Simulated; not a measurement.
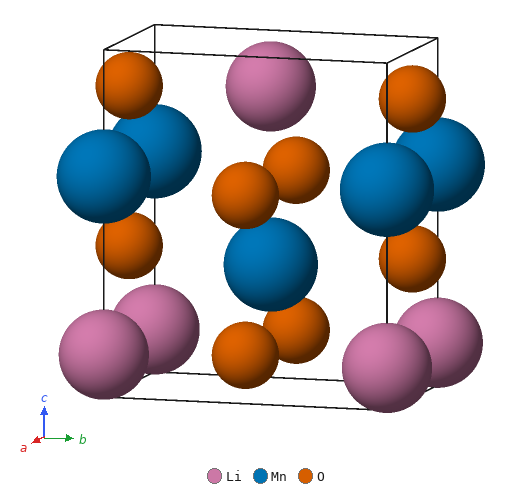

Spheres-only drawing of the structure, looking slightly off an axis. Lines trace the edges of the conventional unit cell. Cell: a = 2.808 Å, b = 4.821 Å, c = 5.716 Å, α = 90.00°, β = 90.00°, γ = 90.00°.

Chemical formula LiMnO2. Space group: Pmmn (No. 59). Lattice: primitive orthorhombic. One cell contains 2 Li, 2 Mn, 4 O, 8 atoms in all.

It goes back to a structure as deposited in the Crystallography Open Database. Earlier steps of the study may have refined or changed the cell and positions. An electronic-structure calculation with the program was run on it.

Cost: the run behind this (8 atoms in its input, 2 SCF iterations) needed 24 s of wall time on 2 threads of Arm Neoverse V1, with a peak memory of 0.8 GiB. The host was shared with other jobs. The program was a development build.
